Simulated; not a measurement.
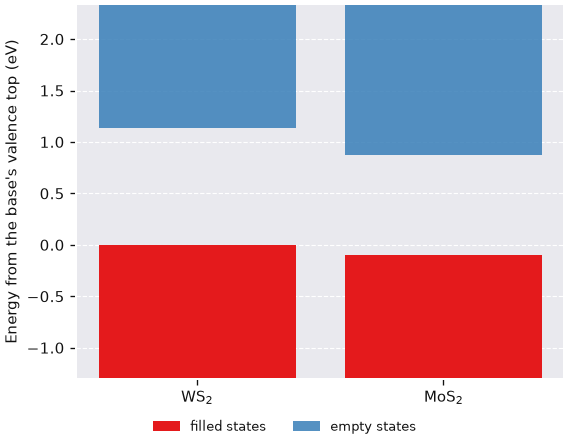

Band line-up at the interface of WS₂(001) with a film of MoS₂(001) strained to its plane (in-plane strains 0.1 and 0.1 %); bulk band edges are aligned through the mean electrostatic potential of the relaxed stack. Level of theory: DFT PBEsol, scalar-relativistic, plane waves, PAW.

Question: What are the offsets and the type of line-up?

Answer: Going from WS₂ to MoS₂, the valence top moves by −0.10 eV and the conduction bottom by −0.26 eV. The line-up is type II (staggered): electrons collect in MoS₂ and holes in WS₂.

Question: What are the two gaps?

Answer: The gap of WS₂ is 1.14 eV and that of the strained MoS₂ 0.98 eV.

Semilocal gaps are too small, which bears most on the conduction side.
